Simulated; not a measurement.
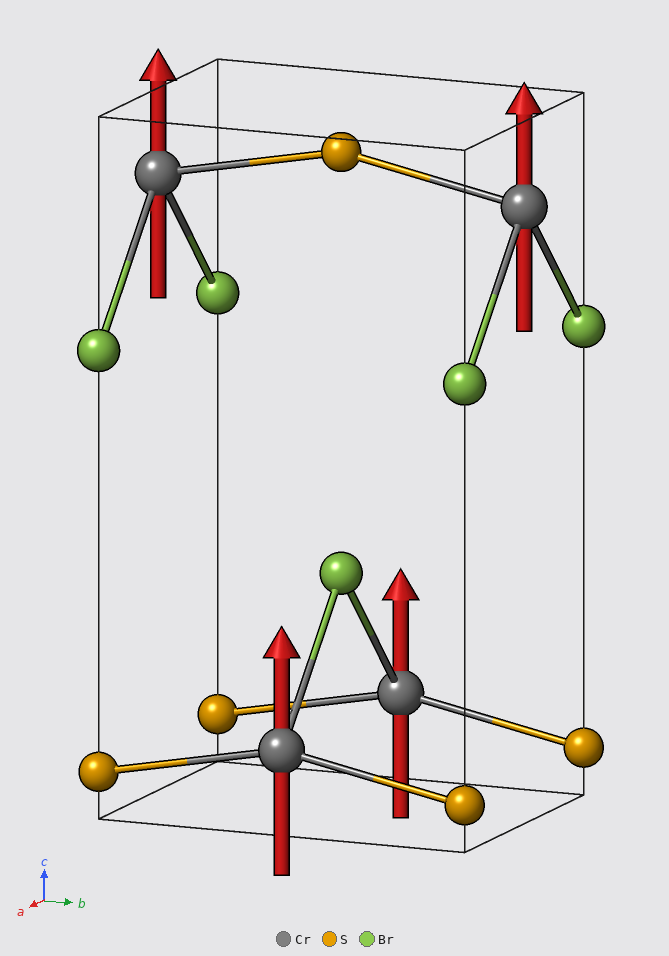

The image is a ball-and-stick drawing of a crystal, viewed slightly off an axis. The simulation cell is outlined; an atom on or near a face, edge or corner is repeated at each equivalent position. Arrows are the site magnetic moments above 0.25 μB (those induced on non-metal atoms are left out); longer means larger, and red and blue are up and down (without spin-orbit coupling the axis itself is arbitrary).

This is the state reached for CrSBr. All computed values are from the program, DFT PBEsol, scalar-relativistic, plane waves, PAW. Settings: a plane-wave cutoff of 420 eV, k-point mesh 8×6×4, Gaussian smearing of 0.05 eV, collinear spins.

**What do the arrows say about the order?**

Ferromagnetic (within this cell). Site moments: 2 Cr +2.6 μB. The net spin moment of the whole cell is 6.0 μB, including what lies between the atoms and on sites without an arrow.

The initial geometry was a structure listed in the Materials Project. The atoms were relaxed in a fixed cell with DFT PBEsol, scalar-relativistic, plane waves, PAW.

Time and hardware: the PBEsol relaxation behind this (6 atoms in its input) needed 54 s of wall time on 4 threads of Intel Xeon at 2.5 GHz (Skylake/Cascade Lake), with a peak memory of 0.77 GiB. The host was shared, and the program was a development build.
